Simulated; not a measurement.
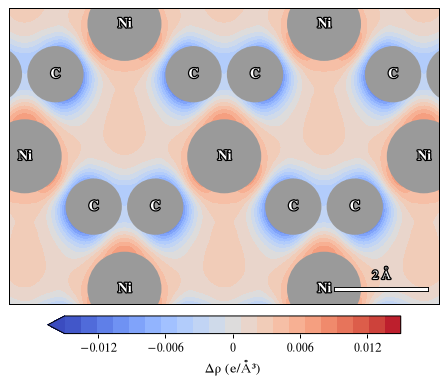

LuNiC$_{2}$: difference of two self-consistent densities at the same geometry, ρ(PBEsol) − ρ(PBE), on the (100) plane of the conventional cell. Grey discs cover the cores, where the PAW densities can't be compared. Cores are masked to 1.0 Å (Lu), 0.8 Å (Ni) and 0.6 Å (C).

Space group Amm2; computed without spin polarisation. The cell comes from a database of computed structures, not from a measurement.

Both runs: unnamed code, scalar-relativistic, plane waves and PAW, same cutoff, k-points and PAW files (made with PBE).

```
CELL_PARAMETERS angstrom
3.44770 0.00000 0.00000
0.00000 4.45673 0.00000
0.00000 0.00000 5.91400
ATOMIC_POSITIONS crystal
Lu 0.00000 0.50000 0.49823
Lu 0.00000 0.00000 0.99823
Ni 0.50000 0.00000 0.38891
Ni 0.50000 0.50000 0.88891
C 0.50000 0.65414 0.19893
C 0.50000 0.15414 0.69893
C 0.50000 0.34586 0.19893
C 0.50000 0.84586 0.69893
```

Q: What differs between the two levels of theory?

A: Against PBE, and outside the masked cores, the largest gain lies at the edge of the masked core of Ni, and the largest loss lies at the edge of the masked core of C.
At this volume the pressure is 4 GPa with PBE and −2 GPa with PBEsol.

Time and hardware: of two timed runs behind this (inputs of 4 atoms), the shorter took 86 s of wall time and the longer 91 s, on one thread of Arm Neoverse V1. Launch command: `dft run input.yaml --threads 1 --pin off --max-ram 2560MiB --backend cpu --events-out ev --progress --plain --runs-dir out`. The hosts were shared with other jobs. The program was a development build.
